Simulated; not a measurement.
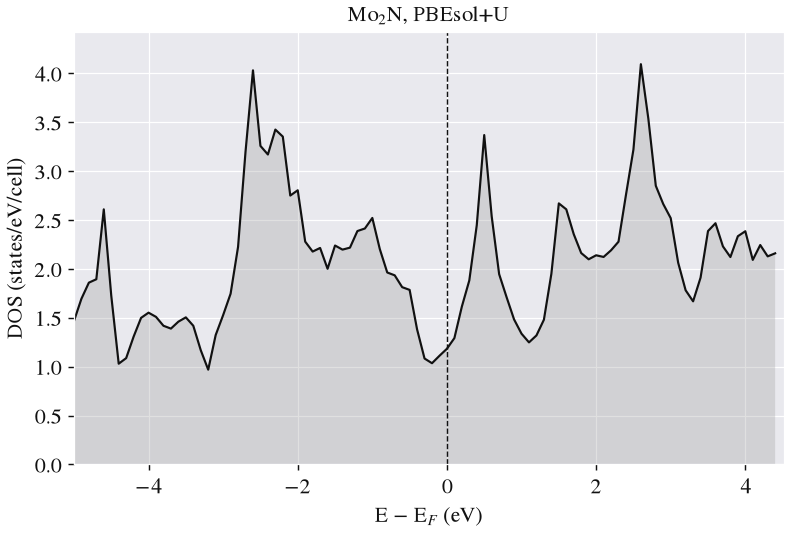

Density of states. Energies are counted from the Fermi level.

System: Mo2N, space group R-3m, 3 atoms in the primitive cell.

Space group R-3m:H (No. 166). a = 2.882 Å, b = 2.882 Å, c = 15.006 Å, α = 90.00°, β = 90.00°, γ = 120.00°
```tsv
atom	site	symmetry	x	y	z
Mo	6c	3m	0.0000	0.0000	0.7571
N	3a	-3m	0.0000	0.0000	0.0000
```

Computed with an electronic-structure code: PBEsol, Mo d U = 6 eV, all-electron LAPW, no spin polarisation, no spin-orbit coupling, 11×11×11 k mesh in the self-consistent step, Fermi-Dirac smearing of 0.05 eV.

### What is the density of states at the Fermi level?

It is a metal. The density of states at the Fermi level is about 1.2 per eV and cell (mean within 0.25 eV), or 0.42 per atom.

The density of states comes from the program's own step for it, whose mesh and broadening can differ from those of the self-consistent step. U is the effective U less J, on atomic orbitals that reach past the spheres. U without spin polarisation on a metal has little footing. The cell is at −5 GPa in this functional. The cell comes from a database of computed structures, and whether it is the stable form of this composition wasn't checked.

Time and hardware: the run behind this (3 atoms in its input) needed 53 s of wall time on 2 threads of Arm Neoverse V1, with a peak memory of 0.83 GiB. Launch command: `dft run input.yaml --threads 2 --pin off --max-ram 8192MiB --backend cpu --events-out ev --progress --plain --runs-dir out`. The host was shared with other jobs. The program was a development build.
